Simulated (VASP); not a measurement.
# Energy of PbTe along an even scaling of the cell

System: PbTe (Fm-3m, 2 atoms in the cell).
Method: Kohn-Sham DFT of a periodic cell, r2SCAN, VASP PAW PBE potentials, recommended, no spin polarisation (VASP 6.6.1).

The 7 runs differ only in the geometry, by an even scaling of the cell at fixed fractional positions. The structure derives from an entry of the Crystallography Open Database.

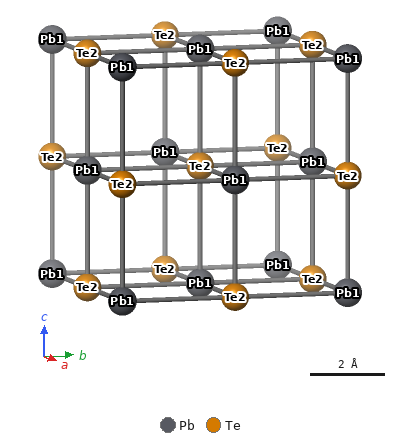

Figure 1. The structure of run 4 (ball-and-stick view of the cell 4 times as large as that of the calculation, set on its symmetry axes, seen slightly off an axis; atoms are numbered from 1 in the order of the input).

**INCAR of run 4**
```
SYSTEM = TePb
  ALGO = Normal
  EDIFF = 1E-6
  ENCUT = 520
  ISIF = 2
  ISMEAR = -1
  LASPH = .TRUE.
  LCHARG = .TRUE.
  LELF = .TRUE.
  LMIXTAU = .TRUE.
  LREAL = .FALSE.
  LVHAR = .TRUE.
  LWAVE = .FALSE.
  METAGGA = R2SCAN
  NELM = 60
  PREC = Accurate
  SIGMA = 0.05
```

**KPOINTS of run 4**
```
k-points
0
G
  7 7 7
  0 0 0
```

**POSCAR of run 4**
```
TePb
1.0
    0.0000000000      3.2310000000      3.2310000000
    3.2310000000      0.0000000000      3.2310000000
    3.2310000000      3.2310000000      0.0000000000
Pb Te
1 1
Direct
    0.0000000000      0.0000000000      0.0000000000
    0.5000000000      0.5000000000      0.5000000000
```

Command:
```bash
cat potpaw_PBE.64/Pb_d/POTCAR potpaw_PBE.64/Te/POTCAR > POTCAR
mpirun -np 1 vasp_std > vasp.out
```

Run 5 has the same physical settings and fractional positions; its lattice vectors (Å) are:
```
   0.000000    3.252398    3.252398
   3.252398    0.000000    3.252398
   3.252398    3.252398    0.000000
```

**Results, with one run withheld**

| run | volume per atom (Å³) | free energy per atom, from the lowest run given (meV) | pressure (GPa) | gap on the mesh (eV) |
| --- | --- | --- | --- | --- |
| 1 | 31.706 | 45.79 | 4.97 | 1.15 |
| 2 | 32.380 | 27.39 | 3.70 | 1.19 |
| 3 | 33.055 | 14.11 | 2.55 | 1.23 |
| 4 | 33.730 | 5.43 | 1.51 | 1.27 |
| 5 | 34.404 | ? | ? | ? |
| 6 | 35.079 | 0.00 | −0.27 | 1.33 |
| 7 | 35.753 | 2.50 | −1.13 | 1.36 |

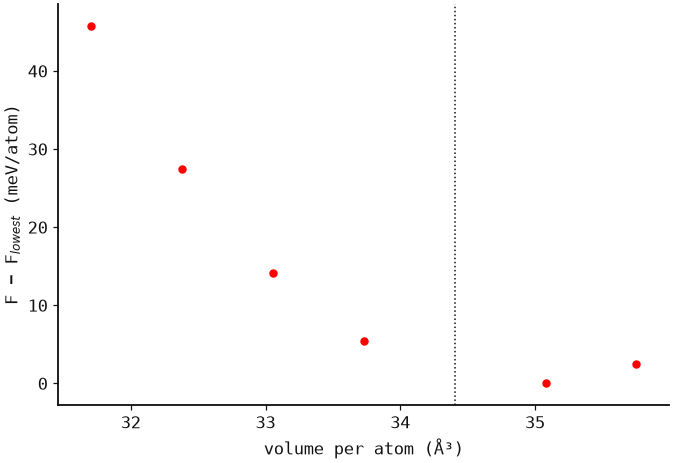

Figure 2. Free energy per atom of the runs given; the dotted line marks run 5.

Estimate the energy of run 5 from the others.

A cubic polynomial in V^(−2/3) (the Birch–Murnaghan form), fitted to the 6 runs given, misses them by at most 0.01 meV per atom. With x = V^(−2/3) − 0.09610 Å⁻², it reads F = 7.1195 + 5868.1 x + 1.1997e+06 x² + 3.1196e+06 x³ (meV per atom). At run 5 it gives 0.86 meV per atom, and the run itself gives 0.86. The slope of the fit gives a pressure −dF/dV of 0.63 GPa there, and the run prints 0.61 GPa. The fit has its minimum at 34.904 Å³ per atom, where V d²F/dV² gives 42.1 GPa: the bulk modulus at this level, since symmetry fixes the shape and the positions. The gap on the mesh goes, without turning, from 1.15 eV in run 1 to 1.36 eV in run 7; run 5 has 1.30 eV. These are gaps of this functional on this mesh, which can miss the band edges; they aren't the measured gap.

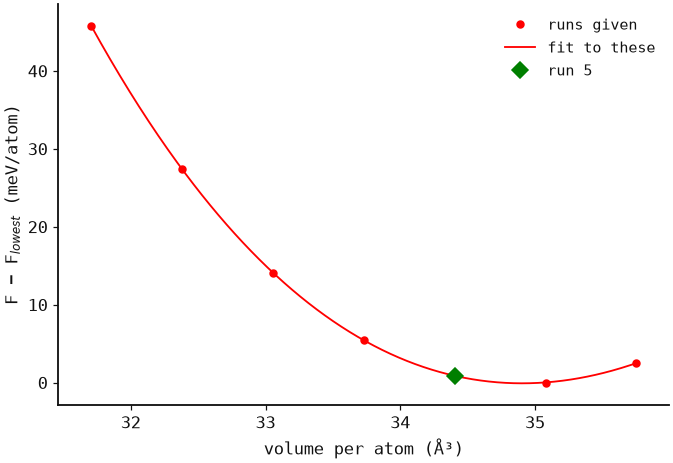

Figure 3. The fit and the withheld run.

**OSZICAR and lines of OUTCAR (run 5)**
```
N       E                     dE             d eps       ncg     rms          rms(c)
DAV:   1     0.709223698823E+02    0.70922E+02   -0.96854E+03   568   0.143E+03
DAV:   2    -0.763660662242E+02   -0.14729E+03   -0.14435E+03   584   0.339E+02
DAV:   3    -0.868101480340E+02   -0.10444E+02   -0.10337E+02   734   0.962E+01
DAV:   4    -0.870807709691E+02   -0.27062E+00   -0.27053E+00   702   0.186E+01
DAV:   5    -0.870869673274E+02   -0.61964E-02   -0.61963E-02   762   0.244E+00    0.323E+00
DAV:   6    -0.826056975979E+02    0.44813E+01   -0.19324E+00   668   0.270E+01    0.277E+00
DAV:   7    -0.825958759452E+02    0.98217E-02   -0.73455E-01   560   0.930E+00    0.166E+00
DAV:   8    -0.825759835964E+02    0.19892E-01   -0.77672E-01   560   0.528E+00    0.627E-01
DAV:   9    -0.826704576523E+02   -0.94474E-01   -0.66373E-02   584   0.217E+00    0.569E-01
DAV:  10    -0.826297660137E+02    0.40692E-01   -0.42775E-02   560   0.152E+00    0.990E-01
DAV:  11    -0.826995718641E+02   -0.69806E-01   -0.22454E-01   560   0.311E+00    0.208E-01
DAV:  12    -0.827016345575E+02   -0.20627E-02   -0.11561E-02   656   0.796E-01    0.135E-01
DAV:  13    -0.827032131872E+02   -0.15786E-02   -0.50188E-04   602   0.202E-01    0.107E-01
DAV:  14    -0.827031842774E+02    0.28910E-04   -0.22073E-05   730   0.362E-02    0.107E-01
DAV:  15    -0.827043023487E+02   -0.11181E-02   -0.44135E-03   572   0.661E-01    0.193E-01
DAV:  16    -0.827047679735E+02   -0.46562E-03   -0.12028E-03   566   0.328E-01    0.437E-02
DAV:  17    -0.827047835972E+02   -0.15624E-04   -0.14539E-04   590   0.936E-02    0.528E-02
DAV:  18    -0.827047916334E+02   -0.80363E-05   -0.34031E-05   584   0.720E-02    0.311E-02
DAV:  19    -0.827047879063E+02    0.37272E-05   -0.44484E-05   650   0.695E-02    0.337E-03
DAV:  20    -0.827047886408E+02   -0.73447E-06   -0.56675E-06   560   0.237E-02    0.493E-03
DAV:  21    -0.827047886296E+02    0.11178E-07   -0.87637E-08   430   0.408E-03
   1 F= -.82704789E+02 E0= -.82704789E+02  d E =-.163978E-06
[... from OUTCAR:]
  free energy    TOTEN  =       -82.70478863 eV
  energy without entropy =      -82.70478847  energy(sigma->0) =      -82.70478855
 E-fermi :   5.8204     XC(G=0):  -9.7211     alpha+bet :-10.6077
  free  energy   TOTEN  =       -82.7047886296 eV
  energy  without entropy=      -82.7047884656  energy(sigma->0) =      -82.70478855
```

Notes: Spin–orbit coupling is left out, which matters for Pb.

Wall-clock times with 2 atoms in the input: r2SCAN single point, 53 s; r2SCAN equation of state (6 runs), 50 to 60 s each. They ran on one MPI rank of Intel Xeon 6975P-C (Granite Rapids). The times give a sense of scale, and aren't a controlled comparison. The hosts were shared with other jobs.
